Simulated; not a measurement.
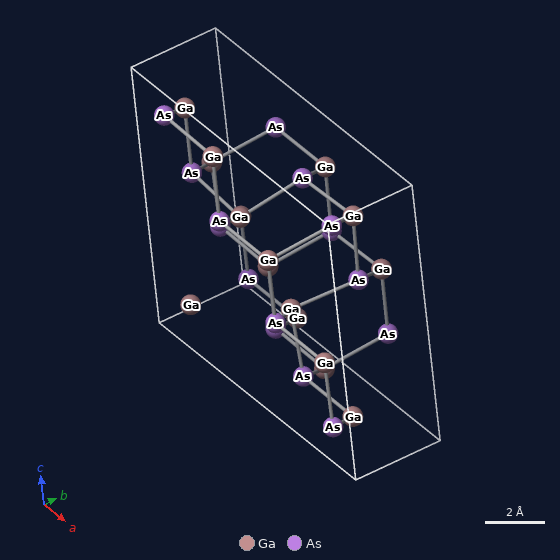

The figure gives a ball-and-stick picture of the atoms, viewed slightly off an axis. The parallelepiped is the supercell. The host is GaAs, in a cell of 32 sites, and the cell is neutral.

> What kind of defect was put in?

An arsenic vacancy. Around the empty site lie four Ga at about 2.1 to 2.2 Å.

The calculation used DFT PBEsol, scalar-relativistic, plane waves, PAW, with plane waves up to 420 eV, 2×2×2 k-points, Gaussian smearing of 0.02 eV, collinear spins.

> Is there a net spin in the supercell?

Yes, a net moment of 0.5 μB per cell in this solution, though bands are partly filled on the k-mesh, so it needn't be a moment of the defect.

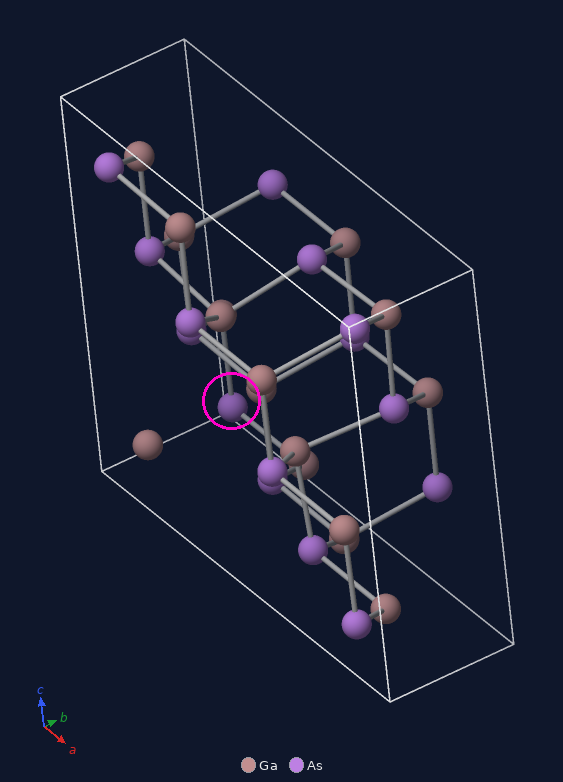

The same cell with a ring at the defect's site.

The atoms were relaxed in the host's cell with DFT PBEsol, scalar-relativistic, plane waves, PAW.

Timing: a run of the PBEsol relaxation behind this (31 atoms in its input) took 5.5 min (wall time) on 8 threads of Arm Neoverse V2, with a peak memory of 6.4 GiB. The machine was shared, so the time is rough. The program was a development build.
